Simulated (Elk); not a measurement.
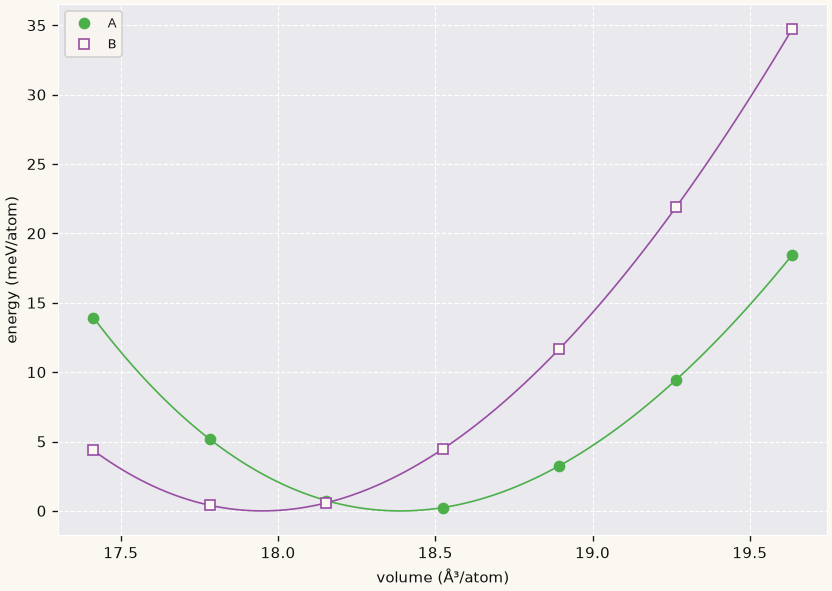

The figure compares two calculations of the energy against volume, each curve from its own zero. The first is for Ge, space group I4_1/amd (No. 141).

The cell holds 2 atoms.

How it was computed, with Elk 11.2.3 (patched build): all-electron LAPW DFT, no spin polarisation; energies at scaled volumes of the given cell, shape and fractions fixed, counted from the fit's minimum, third-order Birch-Murnaghan fit. Level: PBEsol.

- k mesh: 11×11×11
- occupations: Fermi–Dirac
- smearing width: 0.05 eV
- potentials: APW+lo converged
- program settings: rgkmax 10

In the second, the level changes from PBEsol to LDA.

### Which of A and B is the second calculation, and what did the change do?

B. The equilibrium volume falls from 18.39 to 17.95 Å³/atom (−2.4 %) and the bulk modulus rises from 78.5 to 82.4 GPa (+5.0 %).

For both, limits of the calculation: the atomic fractions, and in a volume scan the shape, are frozen while scaling, which makes layered, chain and framework solids too stiff.

V0 and the bulk modulus come from third-order Birch–Murnaghan fits.

Wall time of the runs with 2 atoms in the input: LDA equation of state, 17 min; PBEsol single point, 19 min. They ran on 2 threads of Arm Neoverse V2. Launch command: `OMP_NUM_THREADS=2 elk`. Each time covers all that its run computed. The hosts were shared, so the times are rough.
